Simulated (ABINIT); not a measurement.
# WC (Fm-3m) in ABINIT: equation of state

Aim: energy against volume of WC in PBEsol, for its equilibrium volume and stiffness.

All numbers are computed with ABINIT 10.8.3 (patched build); they aren't measurements. Logs are shortened: lines on timing, memory, paths and dates and some standing lists are left out, and cuts for length are marked. The log counts tension as positive stress, the text compression.

## Step 1: The structure

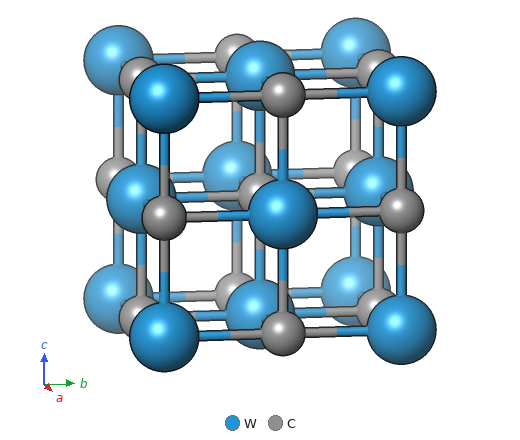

The structure, seen slightly off an axis (tungsten blue, carbon grey).

Measurements of this composition are mostly on another form, of space group No. 187.

## Step 2: Equation of state, PBEsol

run.abi reads:

```
# Datasets: one volume each
ndtset 7
getwfk -1
scalecart1 3*0.9795861087
scalecart2 3*0.9864848297
scalecart3 3*0.9932883884
scalecart4 3*1.0000000000
scalecart5 3*1.0066227096
scalecart6 3*1.0131594038
scalecart7 3*1.0196128224

# Pseudopotentials
pp_dirpath "./"
pseudos "W.upf, C.upf"

# Structure
acell 3*1.0
rprim
     0.0000000000     4.1435722378     4.1435722378
     4.1435722378     0.0000000000     4.1435722378
     4.1435722378     4.1435722378     0.0000000000
ntypat 2
znucl 74 6
natom 2
typat 1 2
xred
     0.0000000000     0.0000000000     0.0000000000
     0.5000000000     0.5000000000     0.5000000000

# Plane-wave basis
ecut 41.0

# k points
kptopt 1
ngkpt 10 10 10
nshiftk 1
shiftk 0.0 0.0 0.0

# Exchange and correlation
ixc -116133

# Bands and occupations
nband 13
occopt 3
tsmear 0.05 eV

# SCF cycle
nstep 100
tolvrs 1.0e-10

# Output
iomode 3
prtwf 1
prtden 0
prteig 0
prtebands 0
```

Potentials or basis: PseudoDojo NC SR PBEsol v0.4.1 standard.

Run with:

```
abinit run.abi > log 2>&1
```

run.abo:

```text
.Version 10.8.3 of ABINIT
 DATASET    1 : space group Fm -3 m (#225); Bravais cF (face-center cubic)
================================================================================
 Values of the parameters that define the memory need for DATASET  1.
     intxc =       0    ionmov =       0      iscf =       7    lmnmax =       8
     lnmax =       8     mgfft =      36  mpssoang =       4    mqgrid =    3001
     natom =       2  nloc_mem =       1    nspden =       1   nspinor =       1
    nsppol =       1      nsym =      48    n1xccc =    2501    ntypat =       2
    occopt =       3   xclevel =       2
       mpw =        1701          nfft =       46656          nkpt =          47
================================================================================
================================================================================
[... 61 lines left out ...]
 DATASET    7 : space group Fm -3 m (#225); Bravais cF (face-center cubic)
================================================================================
 Values of the parameters that define the memory need for DATASET  7.
     intxc =       0    ionmov =       0      iscf =       7    lmnmax =       8
     lnmax =       8     mgfft =      36  mpssoang =       4    mqgrid =    3001
     natom =       2  nloc_mem =       1    nspden =       1   nspinor =       1
    nsppol =       1      nsym =      48    n1xccc =    2501    ntypat =       2
    occopt =       3   xclevel =       2
       mpw =        1916          nfft =       46656          nkpt =          47
================================================================================
================================================================================

--------------------------------------------------------------------------------
------------- Echo of variables that govern the present computation ------------
--------------------------------------------------------------------------------
 -outvars: echo values of preprocessed input variables --------
            acell      1.0000000000E+00  1.0000000000E+00  1.0000000000E+00 Bohr
              amu      1.83850000E+02  1.20110000E+01
             ecut      4.10000000E+01 Hartree
           getwfk          -1
              ixc     -116133
           jdtset        1    2    3    4    5    6    7
         kptrlatt       10    0    0      0   10    0      0    0   10
          kptrlen1     5.74027277E+01
          kptrlen2     5.78069856E+01
          kptrlen3     5.82056671E+01
          kptrlen4     5.85989606E+01
          kptrlen5     5.89870445E+01
          kptrlen6     5.93700879E+01
          kptrlen7     5.97482516E+01
            natom           2
            nband          13
           ndtset           7
            ngfft          36      36      36
             nkpt          47
            nstep         100
             nsym          48
           ntypat           2
           occopt           3
           prtden           0
        prtebands           0
[... 54 lines left out ...]
             xred      0.0000000000E+00  0.0000000000E+00  0.0000000000E+00
                       5.0000000000E-01  5.0000000000E-01  5.0000000000E-01
            znucl       74.00000    6.00000

================================================================================

 chkinp: Checking input parameters for consistency, jdtset=   1.

 chkinp: Checking input parameters for consistency, jdtset=   2.
[... 29 lines left out ...]
 getcut: wavevector=  0.0000  0.0000  0.0000  ngfft=  36  36  36
         ecut(hartree)=     41.000   => boxcut(ratio)=   2.17577

--- Pseudopotential description ------------------------------------------------
- pspini: atom type   1  psp file is ./W.upf
12 -116133 3 -1 1396                          pspcod,pspxc,lmax,lloc,mmax
     nproj     2     2     2     2

- pspini: atom type   2  psp file is ./C.upf
12 -116133 1 -1 1248                          pspcod,pspxc,lmax,lloc,mmax
     nproj     2     2     0     0

   2.85529726E+02                                ecore*ucvol(ha*bohr**3)
--------------------------------------------------------------------------------

================================================================================

--- !BeginCycle
iteration_state: {dtset: 1, }
solver: {iscf: 7, nstep: 100, nline: 4, wfoptalg: 0, }
tolerances: {tolvrs: 1.00E-10, }
...
[... 998 lines left out ...]
-Cartesian components of stress tensor (GPa)         [Pressure= -2.7595E+01 GPa]
- sigma(1 1)=  2.75945361E+01  sigma(3 2)=  0.00000000E+00
- sigma(2 2)=  2.75945361E+01  sigma(3 1)=  0.00000000E+00
- sigma(3 3)=  2.75945361E+01  sigma(2 1)=  0.00000000E+00

== END DATASET(S) ==============================================================
================================================================================

 -outvars: echo values of variables after computation  --------
            acell      1.0000000000E+00  1.0000000000E+00  1.0000000000E+00 Bohr
           etotal1    -8.1820183299E+01
           etotal2    -8.1821173151E+01
           etotal3    -8.1821328423E+01
           etotal4    -8.1820735089E+01
           etotal5    -8.1819469557E+01
           etotal6    -8.1817601983E+01
           etotal7    -8.1815194973E+01
            fcart1    -0.0000000000E+00 -0.0000000000E+00 -0.0000000000E+00
                      -0.0000000000E+00 -0.0000000000E+00 -0.0000000000E+00
            fcart2    -0.0000000000E+00 -0.0000000000E+00 -0.0000000000E+00
                      -0.0000000000E+00 -0.0000000000E+00 -0.0000000000E+00
            fcart3    -0.0000000000E+00 -0.0000000000E+00 -0.0000000000E+00
                      -0.0000000000E+00 -0.0000000000E+00 -0.0000000000E+00
            fcart4    -0.0000000000E+00 -0.0000000000E+00 -0.0000000000E+00
                      -0.0000000000E+00 -0.0000000000E+00 -0.0000000000E+00
            fcart5    -0.0000000000E+00 -0.0000000000E+00 -0.0000000000E+00
                      -0.0000000000E+00 -0.0000000000E+00 -0.0000000000E+00
[... 38 lines left out ...]
                       0.0000000000E+00  0.0000000000E+00  0.0000000000E+00
           xangst1     0.0000000000E+00  0.0000000000E+00  0.0000000000E+00
                       2.1479227857E+00  2.1479227857E+00  2.1479227857E+00
           xangst2     0.0000000000E+00  0.0000000000E+00  0.0000000000E+00
                       2.1630495008E+00  2.1630495008E+00  2.1630495008E+00
           xangst3     0.0000000000E+00  0.0000000000E+00  0.0000000000E+00
                       2.1779675551E+00  2.1779675551E+00  2.1779675551E+00
           xangst4     0.0000000000E+00  0.0000000000E+00  0.0000000000E+00
                       2.1926839985E+00  2.1926839985E+00  2.1926839985E+00
           xangst5     0.0000000000E+00  0.0000000000E+00  0.0000000000E+00
                       2.2072055079E+00  2.2072055079E+00  2.2072055079E+00
           xangst6     0.0000000000E+00  0.0000000000E+00  0.0000000000E+00
                       2.2215384126E+00  2.2215384126E+00  2.2215384126E+00
           xangst7     0.0000000000E+00  0.0000000000E+00  0.0000000000E+00
                       2.2356887203E+00  2.2356887203E+00  2.2356887203E+00
             xred      0.0000000000E+00  0.0000000000E+00  0.0000000000E+00
                       5.0000000000E-01  5.0000000000E-01  5.0000000000E-01
 Calculation completed.
```

It took 3.2 min on 1 thread of Arm Neoverse V2, shared host; peak memory 0.11 GiB.

Results:

- Equilibrium volume: 10.27 Å³/atom
- Bulk modulus: 389 GPa
- Pressure derivative of the bulk modulus: 4.3

Energy against volume, from the lowest point:
```csv
volume (Å³/atom),energy (meV/atom)
9.910,15.58
10.120,2.11
10.331,0.00
10.542,8.07
10.753,25.29
10.964,50.70
11.175,83.45
```

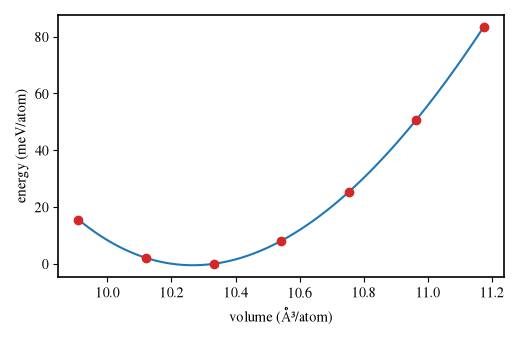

E(V) and its fit.

Caveat: pressures at fixed basis lie under the slope of the energies. Zero-point motion and thermal expansion aren't in these numbers.
